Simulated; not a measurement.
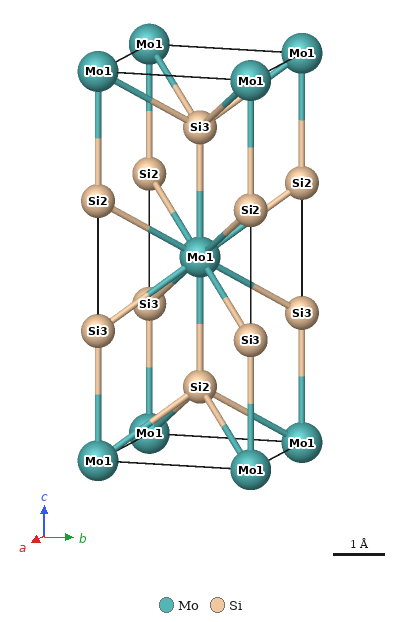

**Figure 1.** The input geometry of run 1 (ball-and-stick view of the cell 2 times as large as that of the calculation, set on its symmetry axes, seen slightly off an axis; atoms are numbered from 1 in the order of the input). An atom can appear more than once, as a periodic image.

**MoSi$_{2}$: one change and its effect**

System: MoSi$_{2}$ (I4/mmm, 3 atoms in the cell).
Method of run 1: Kohn-Sham DFT of a periodic cell, PBE with D3(BJ), built-in PAW, no spin polarisation.

The structure derives from an entry of the Crystallography Open Database. Text and figures count atoms from 1; the logs count them from 0 in places.

The input, run 1:
```yaml
crystal:
  lattice:
    - [-1.6, 1.6, 3.9305]
    - [1.6, -1.6, 3.9305]
    - [1.6, 1.6, -3.9305]
  atoms:
    - { symbol: Mo, position: [0.0, 0.0, 0.0] }
    - { symbol: Si, position: [0.667, 0.667, 0.0] }
    - { symbol: Si, position: [0.333, 0.333, 0.0] }
hamiltonian:
  xc: pbe
  pseudopotentials: { kind: paw }
  dispersion: d3bj
kpoints:
  mp_grid: { grid: [12, 12, 12] }
scf:
  occupations: { method: fermi_dirac, width: 0.05 }
output:
  forces: true
  stress: true
relax:
  f_tol: 0.01
  max_steps: 40
  cell: { stress_tol: 0.05 }
```

Command:
```bash
dft run input.yaml --threads 2 --pin off --max-ram 5632MiB --backend cpu --events-out ev --progress --plain --runs-dir out
```

Hardware: 2 threads of Intel Xeon (Granite Rapids), 16 GiB of memory available, shared host.

Output, shortened to warnings, some set-up lines, iterations and results (run 1):
```
Basis set: ecut = 420 eV, 769 PW (Γ), FFT grids on a1+a3, a2+a3, a3, exchange–correlation on 48×48×64 points (8 copies of the dense FFT grid, shifted against one another)
Symmetry: 16 space group operations
k-points: 163 of 1728
Initial density: superposition of atomic densities (neutral atoms: chi_scale 0, normalization atom), corrected by the library's trained network
[...]
SCF iter   1: F=—  HF=-6230.848288 eV  |F-HF|=—  |Δ(HF+E_count)|=         —  Δρ=4.84e-3  dr2=8.85e-3  ethr=1.77e-3  ⟨swp⟩=5.4  Hψ=14041  notcnv=0
SCF iter   2: F=—  HF=-6230.846357 eV  |F-HF|=—  |Δ(HF+E_count)|=   1.93e-3  Δρ=1.85e-3  dr2=4.64e-4  ethr=4.02e-5  ⟨swp⟩=2.1  Hψ=5102  notcnv=0
SCF iter   3: F=—  HF=-6230.846468 eV  |F-HF|=—  |Δ(HF+E_count)|=   1.11e-4  Δρ=7.20e-4  dr2=5.67e-5  ethr=2.11e-6  ⟨swp⟩=2.0  Hψ=3319  notcnv=0
SCF iter   4: F=—  HF=-6230.846494 eV  |F-HF|=—  |Δ(HF+E_count)|=   2.64e-5  Δρ=1.04e-4  dr2=1.07e-6  ethr=2.58e-7  ⟨swp⟩=2.0  Hψ=3834  notcnv=0
SCF iter   5: F=-6230.846495 eV  HF=-6230.846495 eV  |F-HF|=7.69e-9  |Δ(HF+E_count)|=   1.07e-6  Δρ=7.68e-6  dr2=1.70e-8  ethr=4.85e-9  ⟨swp⟩=2.0  Hψ=4243  notcnv=0
[... 24 lines ...]
SCF iter   3: F=—  HF=-6230.863761 eV  |F-HF|=—  |Δ(HF+E_count)|=   1.81e-8  Δρ=1.17e-6  dr2=7.77e-10  ethr=7.55e-11  ⟨swp⟩=2.5  Hψ=4119  notcnv=0
SCF iter   4: F=—  HF=-6230.863761 eV  |F-HF|=—  |Δ(HF+E_count)|=  5.28e-11  Δρ=4.15e-7  dr2=4.28e-11  ethr=3.53e-12  ⟨swp⟩=2.5  Hψ=3414  notcnv=0
SCF iter   5: F=-6230.863761 eV  HF=-6230.863761 eV  |F-HF|=3.64e-12  |Δ(HF+E_count)|=    0.00e0  Δρ=5.80e-8  dr2=8.06e-13  ethr=1.00e-12  ⟨swp⟩=5.1  Hψ=9628  notcnv=0
SCF 5 converged in 5 iterations: F = -6230.863761 eV  dr2 = 8.06e-13
relax step   5: F+E_penalty+E_count = -6230.86376109 eV  Δ(F+E_penalty+E_count) = +2.029e-4 eV  max|allowed force component| = 3.892e-3 eV/Å  Δτ_max = 0.0000 Å  P = -0.006 …
basis re-selected at this cell: Δ(F+E_penalty+E_count) = +2.029e-4 eV, ΔP = -0.004 GPa vs the last step (what re-selecting the basis moved, of the pressure what is left beyond the Pulay correction that the steps carried, after the strain that the cell walked since its last selection, with what the …
SCF converged after 5 iterations
Free energy (F): -6230.863761 eV
Harris-Foulkes:  -6230.863761 eV  (|F-HF|=3.64e-12)
Internal energy: -6230.861387 eV  (E = F + TS)
E sigma→0 (E₀):  -6230.862574 eV
Entropy (-TS):   -0.002374 eV (-0.791 meV/atom)
Fermi energy:    16.376676 eV
--- Per-component energies (eV) ---
  E_band       = -38.545892
  E_kinetic    = 533.427377
  E_local      = -1134.415917  (includes V_loc(G=0)·N_el)
  E_nonlocal   = 193.040511
  E_hartree    = 424.245936
  E_xc         = -299.292128
  E_vxc        = -329.911632  (∫ρ·V_xc dr)
  E_paw        = -4226.988052  (= ΣΔE_a)
  E_vpaw       = -149.178120  (= ΣTr[D̂ρ^β])
  E_aug_tail   = 0.000026  (compensation charges beyond the density's cutoff)
  E_ewald      = -1719.110704
  E_disp       = -1.768437  (pairwise vdW)
  E_smearing   = -0.002374  (= −TS)
  E_closure    = -0.000000  (closes the sum)
  Σ components = -6230.863761   (vs F -6230.863761, Δ=0.00e0)
--- Forces (eV/Å), atoms counted from 1 ---
  atom   1  Mo     0.00000000     0.00000000     0.00000000
  atom   2  Si    -0.00000000    -0.00000000    -0.00389157
  atom   3  Si     0.00000000    -0.00000000     0.00389157
  max |Σ_I F_I| component: 4.86e-17 eV/Å
--- Stress (GPa, compression-positive) ---
        0.001796       0.000000       0.000000
        0.000000       0.001796       0.000000
        0.000000       0.000000      -0.021176
  P = ⅓ Tr σ = -0.0059 GPa (-0.059 kbar)
--- Relaxed structure (4 steps of the walk, 4 accepted, 1 SCFs on fresh bases) ---
  F+E_penalty+E_count = -6230.86376109 eV   max|allowed force component| = 3.892e-3 eV/Å   (the final SCF, on the basis selected at the relaxed cell)
  cell:  # Å, volume = 39.3815 Å³
    - [-1.589175700247895, 1.589175700247895, 3.8984137953169737]
    - [1.589175700247895, -1.589175700247895, 3.8984137953169737]
    - [1.589175700247895, 1.589175700247895, -3.8984137953169737]
  atoms:
    - { symbol: Mo, position: [1.4481774343083296e-19, 1.4481774343083572e-19, 2.718526602001676e-33] }
[...]
```

The input of run 2 differs as follows (lines with − go, lines with + come):
```diff
-  dispersion: d3bj
+  dispersion: d4
```

Predict how the results change.

The total energies belong to different models, so their difference says nothing on which is more stable or more accurate. The volume per atom goes from 13.13 to 13.19 Å³. The number of SCF iterations is the same.

Output, shortened to warnings, some set-up lines, iterations and results (run 2):
```
Basis set: ecut = 420 eV, 769 PW (Γ), FFT grids on a1+a3, a2+a3, a3, exchange–correlation on 48×48×64 points (8 copies of the dense FFT grid, shifted against one another)
Symmetry: 16 space group operations
k-points: 163 of 1728
Initial density: superposition of atomic densities (neutral atoms: chi_scale 0, normalization atom), corrected by the library's trained network
[...]
SCF iter   1: F=—  HF=-6230.776409 eV  |F-HF|=—  |Δ(HF+E_count)|=         —  Δρ=4.84e-3  dr2=8.85e-3  ethr=1.77e-3  ⟨swp⟩=5.4  Hψ=14041  notcnv=0
SCF iter   2: F=—  HF=-6230.774478 eV  |F-HF|=—  |Δ(HF+E_count)|=   1.93e-3  Δρ=1.85e-3  dr2=4.64e-4  ethr=4.02e-5  ⟨swp⟩=2.1  Hψ=5102  notcnv=0
SCF iter   3: F=—  HF=-6230.774589 eV  |F-HF|=—  |Δ(HF+E_count)|=   1.11e-4  Δρ=7.20e-4  dr2=5.67e-5  ethr=2.11e-6  ⟨swp⟩=2.0  Hψ=3319  notcnv=0
SCF iter   4: F=—  HF=-6230.774616 eV  |F-HF|=—  |Δ(HF+E_count)|=   2.64e-5  Δρ=1.04e-4  dr2=1.07e-6  ethr=2.58e-7  ⟨swp⟩=2.0  Hψ=3834  notcnv=0
SCF iter   5: F=-6230.774617 eV  HF=-6230.774617 eV  |F-HF|=7.69e-9  |Δ(HF+E_count)|=   1.07e-6  Δρ=7.68e-6  dr2=1.70e-8  ethr=4.85e-9  ⟨swp⟩=2.0  Hψ=4243  notcnv=0
[... 24 lines ...]
SCF iter   3: F=—  HF=-6230.787355 eV  |F-HF|=—  |Δ(HF+E_count)|=   1.10e-8  Δρ=9.84e-7  dr2=5.96e-10  ethr=4.84e-11  ⟨swp⟩=2.5  Hψ=4129  notcnv=0
SCF iter   4: F=—  HF=-6230.787355 eV  |F-HF|=—  |Δ(HF+E_count)|=  4.73e-11  Δρ=3.67e-7  dr2=4.21e-11  ethr=2.71e-12  ⟨swp⟩=2.5  Hψ=3299  notcnv=0
SCF iter   5: F=-6230.787355 eV  HF=-6230.787355 eV  |F-HF|=1.82e-12  |Δ(HF+E_count)|=  9.09e-12  Δρ=6.27e-8  dr2=1.16e-12  ethr=1.00e-12  ⟨swp⟩=5.0  Hψ=9622  notcnv=0
SCF 5 converged in 5 iterations: F = -6230.787355 eV  dr2 = 1.16e-12
relax step   5: F+E_penalty+E_count = -6230.78735548 eV  Δ(F+E_penalty+E_count) = +1.606e-4 eV  max|allowed force component| = 3.542e-3 eV/Å  Δτ_max = 0.0000 Å  P = -0.007 …
basis re-selected at this cell: Δ(F+E_penalty+E_count) = +1.606e-4 eV, ΔP = -0.003 GPa vs the last step (what re-selecting the basis moved, of the pressure what is left beyond the Pulay correction that the steps carried, after the strain that the cell walked since its last selection, with what the …
SCF converged after 5 iterations
Free energy (F): -6230.787355 eV
Harris-Foulkes:  -6230.787355 eV  (|F-HF|=1.82e-12)
Internal energy: -6230.784951 eV  (E = F + TS)
E sigma→0 (E₀):  -6230.786153 eV
Entropy (-TS):   -0.002405 eV (-0.802 meV/atom)
Fermi energy:    16.285493 eV
--- Per-component energies (eV) ---
  E_band       = -40.294911
  E_kinetic    = 532.981200
  E_local      = -1137.654420  (includes V_loc(G=0)·N_el)
  E_nonlocal   = 192.965848
  E_hartree    = 425.118623
  E_xc         = -299.125069
  E_vxc        = -329.689815  (∫ρ·V_xc dr)
  E_paw        = -4226.949390  (= ΣΔE_a)
  E_vpaw       = -149.134994  (= ΣTr[D̂ρ^β])
  E_aug_tail   = 0.000045  (compensation charges beyond the density's cutoff)
  E_ewald      = -1716.437622
  E_disp       = -1.684165  (pairwise vdW)
  E_smearing   = -0.002405  (= −TS)
  E_closure    = 0.000000  (closes the sum)
  Σ components = -6230.787355   (vs F -6230.787355, Δ=0.00e0)
--- Forces (eV/Å), atoms counted from 1 ---
  atom   1  Mo     0.00000000     0.00000000     0.00000000
  atom   2  Si    -0.00000000     0.00000000    -0.00354209
  atom   3  Si     0.00000000     0.00000000     0.00354209
  max |Σ_I F_I| component: 4.86e-17 eV/Å
--- Stress (GPa, compression-positive) ---
        0.002598       0.000000       0.000000
        0.000000       0.002598       0.000000
        0.000000       0.000000      -0.026696
  P = ⅓ Tr σ = -0.0072 GPa (-0.072 kbar)
--- Relaxed structure (4 steps of the walk, 4 accepted, 1 SCFs on fresh bases) ---
  F+E_penalty+E_count = -6230.78735548 eV   max|allowed force component| = 3.542e-3 eV/Å   (the final SCF, on the basis selected at the relaxed cell)
  cell:  # Å, volume = 39.5643 Å³
    - [-1.5919583877072814, 1.5919583877072814, 3.902830297504277]
    - [1.5919583877072814, -1.5919583877072814, 3.902830297504277]
    - [1.5919583877072814, 1.5919583877072814, -3.902830297504277]
  atoms:
    - { symbol: Mo, position: [-7.815560756584635e-20, -7.815560756584444e-20, 1.9466970112517628e-33] }
[...]
```

The two runs side by side:

| quantity | run 1 | run 2 |
| --- | --- | --- |
| outcome | converged | converged |
| free energy per atom (eV) | −2076.9546 | −2076.9291 |
| energy per atom, smearing taken to zero (eV) | −2076.9542 | −2076.9287 |
| pressure (GPa) | −0.01 | −0.01 |
| volume per atom (Å³) | 13.13 | 13.19 |
| largest force (eV/Å) | 0.004 | 0.004 |
| SCF iterations | 24 | 24 |
| irreducible k-points | 163 | 163 |
| wall time (shared host) | 6 s | 6.3 s |
